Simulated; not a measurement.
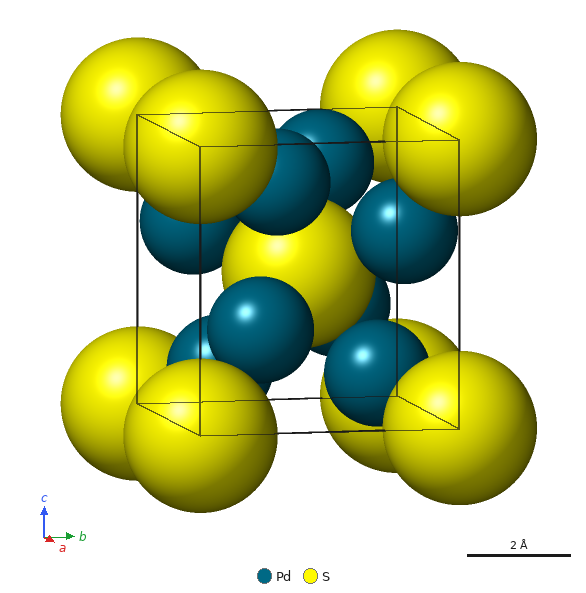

Structure drawing (space-filling), viewed slightly off an axis. Atoms at the boundary of the conventional unit cell (the box) are drawn once for each face, edge or corner they touch.

Pd4S, space group P-42_1c (No. 114), a = 5.183 Å, b = 5.183 Å, c = 5.658 Å, α = 90.00°, β = 90.00°, γ = 90.00°. It derives from a structure listed in the Materials Project. Earlier steps of the study may have refined or changed the cell and positions. The program was used for an electronic-structure calculation on it.

This one geometry was computed with an electronic-structure code (DFT, plane waves, PAW) at three levels of theory: PBE, r2SCAN and PBEsol.

Q: Which level gives the highest pressure at this volume, and what does that say about its equilibrium volume?

A: Highest: PBE (0.0 GPa), which points to the largest equilibrium volume. Lowest, with the smallest volume: PBEsol (-8.3 GPa). Levels within 0.5 GPa of each other can't be told apart.

Q: How does the band gap change with the level of theory?

A: All levels give a metal.

Q: Collect the results in a table.

A:
| level | cutoff (eV) | k-mesh of the run's cell | gap (eV) | pressure (GPa) |
| --- | --- | --- | --- | --- |
| PBE | 420 | 8×8×8 | metal | 0.0 |
| r2SCAN | 500 | 8×8×8 | metal | -3.1 |
| PBEsol | 420 | 8×8×8 | metal | -8.3 |

Gaps are taken on the k-mesh, the band path or extra points of each run.

Wall-clock times with 10 atoms in the input: PBE single point, 7.8 min; PBEsol single point, 8.2 min; r2SCAN single point, 11 min. They ran on one thread of Intel Xeon at 2.7 GHz. Launch command: `dft run input.yaml --threads 1 --pin off --max-ram 2560MiB --backend cpu --events-out ev --progress --plain --runs-dir out`. This isn't a like-for-like benchmark. The hosts were shared, and the program was a development build.
